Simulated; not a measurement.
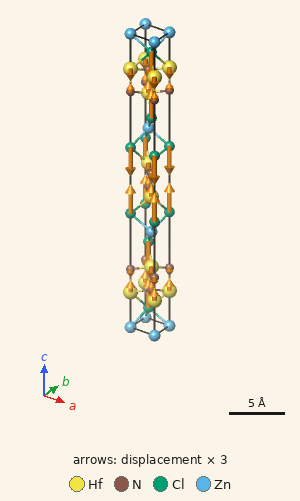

A relaxation of a crystal of Hf$_{2}$ZnN$_{2}$Cl$_{2}$ (set up in R-3m) (coarse preliminary run). The starting structure is drawn; orange arrows show the displacements (the part carried along by the change of the cell is left out), 3 times their true length.

A ball-and-stick model of the conventional cell (3 times the calculation's cell), seen slightly off an axis. Lengths and directions refer to the drawn axes.

Case: 1 Zn put on empty site 1 of 1 host cells, relaxed.

Computed with DFT PBE+D3(BJ), scalar-relativistic, plane waves, PAW. Settings: plane-wave cutoff 420 eV; k-point mesh 6 × 6 × 6; occupations gaussian; smearing width 0.1 eV; no spin polarisation; cell and atoms relaxed; force threshold 0.05 eV/Å; at most 60 steps.

**Atoms of which element are displaced furthest, and by how much?**

Chlorine: up to 0.93 Å, against 0.39 Å for hafnium.

**What did the optimiser do to the structure, and how much energy did it gain?**

Over 12 accepted moves (14 points after the start) the energy falls by 423 meV per atom. The largest force component goes from 1.4 to 0.036 eV/Å. The pressure goes from 12.66 to 0.22 GPa. At 2 points the geometry stayed and the basis and grid were re-selected for the new cell (energy shift of 32.7 meV per atom at most each time). The largest moves relative to the cell, 0.93 Å, are those of Cl atoms. By element the largest moves are Cl 0.93 Å, Hf 0.39 Å, N 0.26 Å. Zn stays in place. The drawn cell changes as follows: a = b 3.574 → 3.554 Å (−0.5 %), c 27.733 → 36.171 Å (+30.4 %); the volume changes by +29.0 %. Some distances before and after: Cl–Zn 2.557 → 3.553 Å, Hf–N 2.111 → 2.100 Å, Hf–N 2.165 → 2.173 Å. Near contacts open: Cl–Zn (2.56 → 3.55 Å). The space group stays R-3m (No. 166). The run took 100 s on 2 threads of Arm Neoverse V2, on a shared host, peak memory 0.54 GiB.
